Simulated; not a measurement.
# MoSe2: a line through an energy map

One line of a two-coordinate grid on MoSe2 (P6_3/mmc, No. 194; 6 atoms in the cell): volume per atom is varied, at c/a of the conventional cell = 3.990.

The COD entry's cell or inner coordinates are ideal or old and differ from later refinements, so a difference from it is no clean test against experiment.

Computed with an electronic-structure code (DFT PBE+D3(BJ), scalar-relativistic, plane waves, PAW, unless a step's input says otherwise).

16 further runs of the same task are left out: 16 set aside as unsound or not needed.

## Step 1: The structure to begin with

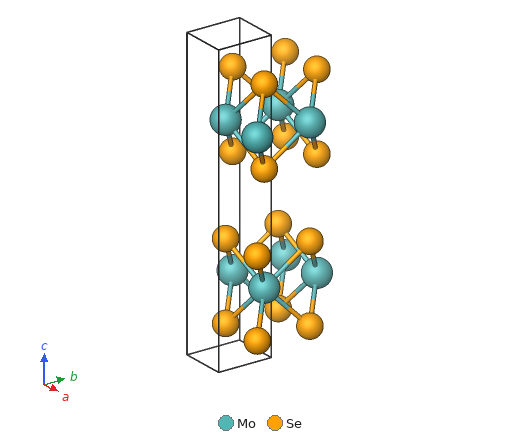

The starting structure, seen slightly off an axis (molybdenum teal, selenium orange). 2×2×1 cells are drawn.

Structure file:

```
CELL_PARAMETERS angstrom
3.27672 0.00000 0.00000
-1.63836 2.83772 0.00000
0.00000 0.00000 12.73059
ATOMIC_POSITIONS crystal
Mo 0.33333 0.66667 0.25000
Mo 0.66667 0.33333 0.75000
Se 0.33333 0.66667 0.61850
Se 0.66667 0.33333 0.11850
Se 0.33333 0.66667 0.88150
Se 0.66667 0.33333 0.38150
```

This cell was relaxed beforehand with the same method: volume 19.73 Å³/atom, gap on the mesh 0.85 eV.

## Step 2: The scan

The energy is mapped over volume and the cell's shape.

- volume per atom: 7 values from 18.15 to 21.31 Å³
- c/a of the conventional cell: 7 values from 3.586 to 4.210

Nothing else is relaxed (fractional coordinates fixed). Energies count from the relaxed crystal. Points are written as (first, second).

## Step 3: The run at (18.15 Å³, 3.990)

The input, input.yaml:

```yaml
crystal:
  lattice:
    - [3.1586505487, 0.0, 0.0]
    - [-1.5793252744, 2.7354716169, 0.0]
    - [0.0, 0.0, 12.6042791497]
  atoms:
    - { symbol: Mo, position: [0.3333333333, 0.6666666667, 0.25] }
    - { symbol: Mo, position: [0.6666666667, 0.3333333333, 0.75] }
    - { symbol: Se, position: [0.3333333333, 0.6666666667, 0.6184997403] }
    - { symbol: Se, position: [0.6666666667, 0.3333333333, 0.1184997403] }
    - { symbol: Se, position: [0.3333333333, 0.6666666667, 0.8815002597] }
    - { symbol: Se, position: [0.6666666667, 0.3333333333, 0.3815002597] }
basis:
  ecutwfc: 420
kpoints:
  mp_grid: { grid: [12, 12, 4] }
hamiltonian:
  xc: pbe
  pseudopotentials: { kind: paw, paw: { folder: soft_1 } }
  dispersion: d3bj
scf:
  occupations: { method: gaussian, width: 0.05 }
output:
  forces: true
  stress: true
  eigenvalues: true
```

The run is started by

```bash
> dft run input.yaml --threads 2 --pin off --max-ram 4096MiB --backend cpu --events-out ev --progress --plain --runs-dir out
```

The program printed, shortened:

```text
Warning: RAYON_NUM_THREADS=2 ignored (pool sized by the plan → 2); use --threads N
[...]
Pseudopotentials: kind: paw
Pseudopotential: Mo, paw, valence charge 14, recommended cutoff 420 eV (normal), <dir>
Pseudopotential: Se, paw, valence charge 16, recommended cutoff 420 eV (normal), <dir>
Functional definition: PBE
[...]
Crystal: 6 atoms, lattice volume = 108.906 Å³
Basis set: ecut = 420 eV, 2095 PW (Γ), exchange–correlation on 48×48×180 points (8 copies of the dense FFT grid, shifted against one another)
Bands: 56, of which v1, the nominal top of the filled ones, is band 46 counted from 1 (45 counted from 0)
Symmetry: 24 space group operations
Space group: P63/mmc (ITA 194), of the structure as read, at distance tolerance 4.8e-5 Å
k-points: 57 of 576
[...]
SCF iter   1: F=—  HF=-31796.669771 eV  |F-HF|=—  |Δ(HF+E_count)|=         —  Δρ=4.57e-2  dr2=7.97e0  ethr=3.10e-3  ⟨swp⟩=6.7  Hψ=11731  notcnv=0  defer=1
[...]
SCF iter   9: F=-31794.922348 eV  HF=-31794.922348 eV  |F-HF|=1.22e-8  |Δ(HF+E_count)|=   4.89e-7  Δρ=5.06e-6  dr2=1.72e-8  ethr=1.09e-10  ⟨swp⟩=8.2  Hψ=12836  notcnv=0
[...]
SCF converged after 9 iterations
Free energy (F): -31794.922348 eV
[...]
E sigma→0 (E₀):  -31794.922348 eV
Fermi energy:    14.327723 eV
[...]
--- Forces (eV/Å), atoms counted from 1 ---
  atom   1  Mo     0.00000000    -0.00000000    -0.00000000
  atom   2  Mo     0.00000000     0.00000000     0.00000000
  atom   3  Se     0.00000000    -0.00000000    -1.07532376
  atom   4  Se     0.00000000     0.00000000    -1.07532376
  atom   5  Se    -0.00000000    -0.00000000     1.07532376
  atom   6  Se     0.00000000     0.00000000     1.07532376
[...]
--- Stress (GPa, compression-positive) ---
       13.492907       0.000000       0.000000
        0.000000      13.492907      -0.000000
       -0.000000      -0.000000      11.179081
  P = ⅓ Tr σ = 12.7216 GPa (127.216 kbar)
--- Band table (eV; the first three rows and the last of 57) ---
[...]
```

It took 20 s on 2 threads of Arm Neoverse N1, shared host; peak memory 0.55 GiB.

On the map this point reads 60 meV/atom.

## Step 4: Variant: starting moments, pseudopotentials.source jth, spin_polarized true, folder left out

The input, input.yaml:

```yaml
crystal:
  lattice:
    - [3.1586505487, 0.0, 0.0]
    - [-1.5793252744, 2.7354716169, 0.0]
    - [0.0, 0.0, 12.6042791497]
  atoms:
    - { symbol: Mo, position: [0.3333333333, 0.6666666667, 0.25], spin: 3.0 }
    - { symbol: Mo, position: [0.6666666667, 0.3333333333, 0.75], spin: 2.0 }
    - { symbol: Se, position: [0.3333333333, 0.6666666667, 0.6184997403], spin: 1.0 }
    - { symbol: Se, position: [0.6666666667, 0.3333333333, 0.1184997403], spin: 2.0 }
    - { symbol: Se, position: [0.3333333333, 0.6666666667, 0.8815002597], spin: 2.0 }
    - { symbol: Se, position: [0.6666666667, 0.3333333333, 0.3815002597], spin: 3.0 }
basis:
  ecutwfc: 420
kpoints:
  mp_grid: { grid: [12, 12, 4] }
hamiltonian:
  xc: pbe
  pseudopotentials: { kind: paw, source: jth }
  dispersion: d3bj
scf:
  occupations: { method: gaussian, width: 0.05 }
output:
  forces: true
  eigenvalues: true
  stress: true
magnetization:
  spin_polarized: true
```

The run is started by

```bash
> dft run input.yaml --threads 2 --pin off --max-ram 4096MiB --backend cpu --events-out ev --progress --plain --runs-dir out
```

The program printed, shortened:

```text
Warning: basis.ecutwfc = 420 eV is below the records' recommended 1800 eV, and the density's cutoff is lower with it unless basis.ecutrho_ratio is high enough to keep the records' density cutoff: compare with a run at a higher cutoff
Warning: <dir> the checks of this Mo dataset prove no rule for summing its radial tables, as where they were carried onto another mesh than they were made on, and Gregory's rule is taken, under which a leading mesh point left out moves its sums only by what lay on the interval it spanned. [...]
Warning: <dir> the checks of this Se dataset prove no rule for summing its radial tables, as where they were carried onto another mesh than they were made on, and Gregory's rule is taken, under which a leading mesh point left out moves its sums only by what lay on the interval it spanned. [...]
Warning: where an SCF of this run starts from atoms to list the orders of its open shells, Se (site 5, from 0) starts with 2.00 μB on its 4p shell, in the place of the 3.00 μB that the deck gives it: its open shells can hold no more by Hund's first rule. To start from spheres of the given [...]
Warning: RAYON_NUM_THREADS=2 ignored (pool sized by the plan → 2); use --threads N
[...]
[... 1 set-up line as earlier in the session ...]
Pseudopotential: Mo, paw, valence charge 14, recommended cutoff 1800 eV (normal), Mo.paw
Pseudopotential: Se, paw, valence charge 6, recommended cutoff 270 eV (normal), Se.paw
[... 1 set-up line as earlier in the session ...]
[...]
Crystal: 6 atoms, lattice volume = 108.906 Å³
[...]
SCF iter  11: F=-20212.331523 eV  HF=-20212.331523 eV  |F-HF|=6.33e-10  |Δ(HF+E_count)|=   6.62e-9  Δρ=3.34e-7 (↑3.34e-7 ↓3.23e-7)  dr2=1.23e-9  dr2_m=4.00e-12  M=0.000 μB ∫|m|=0.000 μB  ethr=8.86e-12  ⟨swp⟩=9.5  Hψ=22303  notcnv=0
[...]
WARN: the starting moments were not kept: the SCF closed with an absolute magnetisation of 1.0e-6 μB, where they sum to 13 μB in size (6 sites). That is at most 0.1 of that sum. Measured as dr2_m measures the in/out step, that magnetisation stands 4.3e-14 eV from none, at or under the [...]
SCF converged after 11 iterations
Magnetization: 0.0000 μB (26.0000 up, 26.0000 down)
Absolute magnetization: 0.0000 μB (∫|ρ↑−ρ↓|, with the PAW one-centre terms)
Spin contamination: 0.0000 ħ² per cell (⟨S²⟩ above its minimum at these occupations)
Per-site moments (μB) at R_I (Å): [(-3.295042224902849e-8, 1.016532963642118), (2.359550600035449e-8, 1.016532963642118), (1.0865660201391834e-8, 1.0165329636421183), (2.7683341570176304e-8, 1.016532963642118), (-1.3356779471786106e-8, 1.016532963642118), (3.118018216203346e-8, 1.016532963642118)]
Free energy (F): -20212.331523 eV
[...]
E sigma→0 (E₀):  -20212.331523 eV
Fermi energy:    12.548648 eV
[...]
--- Forces (eV/Å), atoms counted from 1 ---
  atom   1  Mo     0.00000000    -0.00000000    -0.00000598
  atom   2  Mo    -0.00000000     0.00000000     0.00000557
  atom   3  Se    -0.00000000    -0.00000000    -1.12461742
  atom   4  Se    -0.00000000     0.00000000    -1.12462483
  atom   5  Se     0.00000000    -0.00000000     1.12461880
  atom   6  Se     0.00000000     0.00000000     1.12462429
[...]
--- Stress (GPa, compression-positive) ---
       13.918795       0.000000       0.000000
        0.000000      13.918795      -0.000000
        0.000000      -0.000000      11.653506
  P = ⅓ Tr σ = 13.1637 GPa (131.637 kbar)
--- Band table (eV; the first three rows and the last of 138) ---
[...]
```

Run time: 59 s. Hardware: 2 threads of Arm Neoverse N1, shared host; peak memory 0.66 GiB.

```tsv
run	ending	energy change	pressure (GPa)	gap (eV)	force (eV/Å)	cycles	time
step 3	converged	-	12.7	0.81	1.08	9	20 s
variant	converged	not comparable	13.2	0.80	1.12	11	59 s
```

A change of potentials puts the total energy on another scale; the pressure goes from 12.7 to 13.2 GPa and the largest force goes from 1.08 to 1.12 eV/Å. The spin polarisation changed too. The cutoff is far under what these potentials recommend, so these values carry a basis error that can be large. Cost: 11 SCF cycles against 9, 59 s against 20 s.

## Step 5: Point (18.68 Å³, 3.990)

input.yaml: that of step 3 with these lines changed.

```diff
@@ -2,5 +2,5 @@
   lattice:
-    - [3.1586505487, 0.0, 0.0]
-    - [-1.5793252744, 2.7354716169, 0.0]
-    - [0.0, 0.0, 12.6042791497]
+    - [3.1888721079, 0.0, 0.0]
+    - [-1.594436054, 2.7616442549, 0.0]
+    - [0.0, 0.0, 12.7248752595]
   atoms:
```

The run is started by

```bash
> dft run input.yaml --threads 2 --pin off --max-ram 4096MiB --backend cpu --events-out ev --progress --plain --runs-dir out
```

The program printed, shortened:

```text
Warning: RAYON_NUM_THREADS=2 ignored (pool sized by the plan → 2); use --threads N
[...]
[... 4 set-up lines as earlier in the session ...]
[...]
Crystal: 6 atoms, lattice volume = 112.062 Å³
Basis set: ecut = 420 eV, 2215 PW (Γ), exchange–correlation on 48×48×180 points (8 copies of the dense FFT grid, shifted against one another)
Bands: 56, of which v1, the nominal top of the filled ones, is band 46 counted from 1 (45 counted from 0)
[... 2 set-up lines as earlier in the session ...]
k-points: 57 of 576
[...]
SCF iter   1: F=—  HF=-31796.800551 eV  |F-HF|=—  |Δ(HF+E_count)|=         —  Δρ=4.46e-2  dr2=7.51e0  ethr=3.10e-3  ⟨swp⟩=6.6  Hψ=11508  notcnv=0  defer=3
[...]
SCF iter   9: F=-31795.122076 eV  HF=-31795.122076 eV  |F-HF|=1.74e-8  |Δ(HF+E_count)|=   4.62e-7  Δρ=4.71e-6  dr2=1.59e-8  ethr=1.09e-10  ⟨swp⟩=8.6  Hψ=12984  notcnv=0
[...]
SCF converged after 9 iterations
Free energy (F): -31795.122076 eV
[...]
E sigma→0 (E₀):  -31795.122076 eV
Fermi energy:    13.777399 eV
[...]
--- Forces (eV/Å), atoms counted from 1 ---
  atom   1  Mo    -0.00000000     0.00000000     0.00000000
  atom   2  Mo     0.00000000    -0.00000000     0.00000000
  atom   3  Se     0.00000000     0.00000000    -0.57123215
  atom   4  Se    -0.00000000    -0.00000000    -0.57123215
  atom   5  Se    -0.00000000     0.00000000     0.57123215
  atom   6  Se     0.00000000    -0.00000000     0.57123215
[...]
--- Stress (GPa, compression-positive) ---
        8.694571       0.000000       0.000000
       -0.000000       8.694571       0.000000
        0.000000       0.000000       5.655218
  P = ⅓ Tr σ = 7.6815 GPa (76.815 kbar)
--- Band table (eV; the first three rows and the last of 57) ---
[...]
```

It took 21 s on 2 threads of Arm Neoverse N1, shared host; peak memory 0.56 GiB.

Energy on the map's scale: 27 meV/atom.

## Step 6: The run at (19.73 Å³, 3.990)

input.yaml: that of step 5 with these lines changed.

```diff
@@ -2,5 +2,5 @@
   lattice:
-    - [3.1888721079, 0.0, 0.0]
-    - [-1.594436054, 2.7616442549, 0.0]
-    - [0.0, 0.0, 12.7248752595]
+    - [3.2476558269, 0.0, 0.0]
+    - [-1.6238279135, 2.8125524488, 0.0]
+    - [0.0, 0.0, 12.9594458117]
   atoms:
```

The run is started by

```bash
> dft run input.yaml --threads 2 --pin off --max-ram 4096MiB --backend cpu --events-out ev --progress --plain --runs-dir out
```

The program printed, shortened:

```text
[...]
SCF converged after 10 iterations
Free energy (F): -31795.257158 eV
[...]
E sigma→0 (E₀):  -31795.257158 eV
Fermi energy:    12.760693 eV
[...]
--- Forces (eV/Å), atoms counted from 1 ---
  atom   1  Mo    -0.00000000    -0.00000000     0.00000000
  atom   2  Mo     0.00000000     0.00000000    -0.00000000
  atom   3  Se     0.00000000    -0.00000000     0.28704217
  atom   4  Se     0.00000000     0.00000000     0.28704217
  atom   5  Se    -0.00000000    -0.00000000    -0.28704217
  atom   6  Se    -0.00000000     0.00000000    -0.28704217
[...]
--- Stress (GPa, compression-positive) ---
        0.970228      -0.000000       0.000000
       -0.000000       0.970228      -0.000000
        0.000000      -0.000000      -3.226096
  P = ⅓ Tr σ = -0.4285 GPa (-4.285 kbar)
--- Band table (eV; the first three rows and the last of 57) ---
[...]
```

It took 22 s on 2 threads of Arm Neoverse N1, shared host; peak memory 0.57 GiB.

Energy on the map's scale: 4.6 meV/atom.

## Step 7: Point (20.25 Å³, 3.990)

input.yaml: that of step 6 with these lines changed.

```diff
@@ -2,5 +2,5 @@
   lattice:
-    - [3.2476558269, 0.0, 0.0]
-    - [-1.6238279135, 2.8125524488, 0.0]
-    - [0.0, 0.0, 12.9594458117]
+    - [3.2762634093, 0.0, 0.0]
+    - [-1.6381317047, 2.837327342, 0.0]
+    - [0.0, 0.0, 13.0736015086]
   atoms:
```

The run is started by

```bash
> dft run input.yaml --threads 2 --pin off --max-ram 4096MiB --backend cpu --events-out ev --progress --plain --runs-dir out
```

The program printed, shortened:

```text
[...]
SCF converged after 10 iterations
Free energy (F): -31795.215986 eV
[...]
E sigma→0 (E₀):  -31795.215986 eV
Fermi energy:    12.290128 eV
[...]
--- Forces (eV/Å), atoms counted from 1 ---
  atom   1  Mo     0.00000000     0.00000000     0.00000000
  atom   2  Mo    -0.00000000    -0.00000000     0.00000000
  atom   3  Se     0.00000000     0.00000000     0.65177327
  atom   4  Se    -0.00000000    -0.00000000     0.65177327
  atom   5  Se     0.00000000     0.00000000    -0.65177327
  atom   6  Se    -0.00000000    -0.00000000    -0.65177327
[...]
--- Stress (GPa, compression-positive) ---
       -2.122291       0.000000       0.000000
        0.000000      -2.122291       0.000000
        0.000000       0.000000      -6.775027
  P = ⅓ Tr σ = -3.6732 GPa (-36.732 kbar)
--- Band table (eV; the first three rows and the last of 57) ---
[...]
```

Wall time 20 s (2 threads of Arm Neoverse N1, shared host); peak memory 0.58 GiB.

Energy on the map's scale: 11 meV/atom.

## Step 8: Point (20.78 Å³, 3.990)

input.yaml: that of step 7 with these lines changed.

```diff
@@ -2,5 +2,5 @@
   lattice:
-    - [3.2762634093, 0.0, 0.0]
-    - [-1.6381317047, 2.837327342, 0.0]
-    - [0.0, 0.0, 13.0736015086]
+    - [3.3043817108, 0.0, 0.0]
+    - [-1.6521908554, 2.8616785053, 0.0]
+    - [0.0, 0.0, 13.1858047787]
   atoms:
```

The run is started by

```bash
> dft run input.yaml --threads 2 --pin off --max-ram 4096MiB --backend cpu --events-out ev --progress --plain --runs-dir out
```

The program printed, shortened:

```text
Warning: RAYON_NUM_THREADS=2 ignored (pool sized by the plan → 2); use --threads N
[...]
[... 4 set-up lines as earlier in the session ...]
[...]
Crystal: 6 atoms, lattice volume = 124.686 Å³
Basis set: ecut = 420 eV, 2517 PW (Γ), exchange–correlation on 48×48×180 points (8 copies of the dense FFT grid, shifted against one another)
Bands: 56, of which v1, the nominal top of the filled ones, is band 46 counted from 1 (45 counted from 0)
[... 1 set-up line as earlier in the session ...]
Space group: P63/mmc (ITA 194), of the structure as read, at distance tolerance 5.0e-5 Å
k-points: 57 of 576
[...]
SCF iter   1: F=—  HF=-31796.585530 eV  |F-HF|=—  |Δ(HF+E_count)|=         —  Δρ=4.12e-2  dr2=6.06e0  ethr=3.10e-3  ⟨swp⟩=6.7  Hψ=11439  notcnv=0
[...]
SCF iter  10: F=-31795.115367 eV  HF=-31795.115367 eV  |F-HF|=2.29e-8  |Δ(HF+E_count)|=   4.34e-7  Δρ=3.32e-6  dr2=1.30e-8  ethr=1.09e-10  ⟨swp⟩=8.4  Hψ=12752  notcnv=0
[...]
SCF converged after 10 iterations
Free energy (F): -31795.115367 eV
[...]
E sigma→0 (E₀):  -31795.115367 eV
Fermi energy:    11.842259 eV
[...]
--- Forces (eV/Å), atoms counted from 1 ---
  atom   1  Mo     0.00000000     0.00000000     0.00000000
  atom   2  Mo     0.00000000    -0.00000000     0.00000000
  atom   3  Se    -0.00000000     0.00000000     0.97953196
  atom   4  Se    -0.00000000    -0.00000000     0.97953196
  atom   5  Se    -0.00000000     0.00000000    -0.97953196
  atom   6  Se    -0.00000000    -0.00000000    -0.97953196
[...]
--- Stress (GPa, compression-positive) ---
       -4.792890       0.000000       0.000000
        0.000000      -4.792890       0.000000
        0.000000       0.000000      -9.834595
  P = ⅓ Tr σ = -6.4735 GPa (-64.735 kbar)
--- Band table (eV; the first three rows and the last of 57) ---
[...]
```

Run time: 20 s. Hardware: 2 threads of Arm Neoverse N1, shared host; peak memory 0.58 GiB.

Energy on the map's scale: 28 meV/atom.

## Step 9: The run at (21.31 Å³, 3.990)

input.yaml: that of step 8 with these lines changed.

```diff
@@ -2,5 +2,5 @@
   lattice:
-    - [3.3043817108, 0.0, 0.0]
-    - [-1.6521908554, 2.8616785053, 0.0]
-    - [0.0, 0.0, 13.1858047787]
+    - [3.3320294475, 0.0, 0.0]
+    - [-1.6660147238, 2.8856221477, 0.0]
+    - [0.0, 0.0, 13.2961303074]
   atoms:
```

The run is started by

```bash
> dft run input.yaml --threads 2 --pin off --max-ram 4096MiB --backend cpu --events-out ev --progress --plain --runs-dir out
```

The program printed, shortened:

```text
[...]
SCF converged after 10 iterations
Free energy (F): -31794.963481 eV
[...]
E sigma→0 (E₀):  -31794.963481 eV
Fermi energy:    11.415498 eV
[...]
--- Forces (eV/Å), atoms counted from 1 ---
  atom   1  Mo     0.00000000     0.00000000     0.00000000
  atom   2  Mo    -0.00000000    -0.00000000     0.00000000
  atom   3  Se     0.00000000     0.00000000     1.27418326
  atom   4  Se    -0.00000000    -0.00000000     1.27418326
  atom   5  Se     0.00000000     0.00000000    -1.27418326
  atom   6  Se    -0.00000000    -0.00000000    -1.27418326
[...]
--- Stress (GPa, compression-positive) ---
       -7.097019       0.000000       0.000000
        0.000000      -7.097019       0.000000
        0.000000       0.000000     -12.468877
  P = ⅓ Tr σ = -8.8876 GPa (-88.876 kbar)
--- Band table (eV; the first three rows and the last of 57) ---
[...]
```

Run time: 21 s. Hardware: 2 threads of Arm Neoverse N1, shared host; peak memory 0.58 GiB.

Energy on the map's scale: 54 meV/atom.

## Step 10: Results

| volume per atom (Å³) | step | energy (meV/atom) | slope (meV/atom per Å³) | pressure (GPa) | band gap on the k-mesh (eV) | largest force on an atom (eV/Å) |
| --- | --- | --- | --- | --- | --- | --- |
| 18.15 | 3 | 60 | −79 | 12.7 | 0.813 | 1.07 |
| 18.68 | 5 | 27 | −48 | 7.7 | 0.832 | 0.57 |
| 19.20 | – | 9 | −21 | 3.3 | 0.849 | 0.12 |
| 19.73 | 6 | 4.6 | 3 | −0.4 | 0.862 | 0.29 |
| 20.25 | 7 | 11 | 23 | −3.7 | 0.872 | 0.65 |
| 20.78 | 8 | 28 | 40 | −6.5 | 0.881 | 0.98 |
| 21.31 | 9 | 54 | 55 | −8.9 | 0.887 | 1.27 |

Energies count from the relaxed crystal. Rows without a step come from runs not printed here or follow by symmetry. Slopes come from the forces (and the stress, where the cell changes), not from differences of energies.

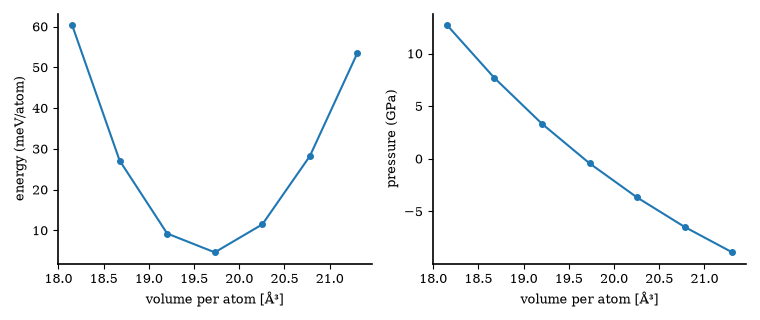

Energy and pressure along the line.

```tsv
run	outcome
step 4, run with starting moments, pseudopotentials.source jth, spin_polarized true, folder left out (against step 3)	converged; the pressure goes from 12.7 to 13.2 GPa; the largest force goes from 1.08 to 1.12 eV/Å
```

The lowest point of the line is at 19.73 Å³, 4.6 meV/atom from the zero. Energies and slopes round the minimum, fitted together, put the minimum at 19.666 Å³, with a curvature of about 42 meV/atom per (Å³)². V·d²E/dV² there is about 130 GPa, a bulk modulus under this line's constraint. The highest point computed, at 18.15 Å³, lies 56 meV/atom above the lowest. This is one cut through a surface in two coordinates; the map's lowest point lies off it. A rigid map gives upper bounds: relaxing the other coordinates can only lower a point.

The gaps are Kohn-Sham values of a semilocal functional, not quasiparticle or optical gaps. Such gaps usually fall short of the measured ones.
